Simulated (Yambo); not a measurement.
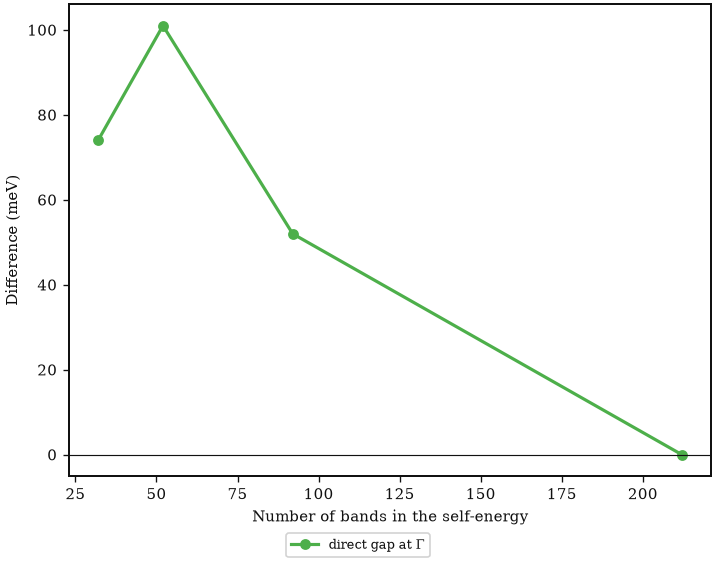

G0W0 gaps of CdI2-type HfS2, space group P-3m1 (No. 164), 3 atoms in the cell (a = 3.640 Å, c = 6.056 Å (hexagonal axes)) as the number of bands in the self-energy is raised, all else fixed. The plot shows differences from the last run. The smallest gap over the k points of the last run is less than these: 2.81 eV. Method: PBE, PseudoDojo 0.4.1 SR PBE standard, no spin polarisation, no spin-orbit coupling, 3×3×4 k mesh, 789 eV cutoff, fixed occupations (Yambo); in the last run, G0W0 with frequency dependence of W plasmon pole, bands in the response 212, bands in the self-energy 212, cutoff of the response matrix 12 Ry and cutoff of exchange and Vxc 58 Ry.

> How well are these gaps converged with the number of bands in the self-energy?

The direct gap at Γ starts +74 meV from the last run and still moves by 52 meV in the last step, from 92 to 212. This holds at the response cutoff of these runs; a larger one needs more bands. The approach isn't monotonic.

```
number of bands in the self-energy  direct gap at Γ (eV)
                                32                 3.727
                                52                 3.754
                                92                 3.705
                               212                 3.653
```

The k mesh is coarse (spacing up to 0.66 Å⁻¹), so the values aren't converged. Spin-orbit coupling is left out, which matters for Hf. The cell is a database's computed one. The settings that aren't varied aren't converged either.

Timing: 4 timed runs behind this (inputs of 3 atoms) needed 42 s to 8.3 min of wall time each, on one thread of Arm Neoverse V2. The hosts were shared with other jobs. The ground-state runs before Yambo's aren't counted.
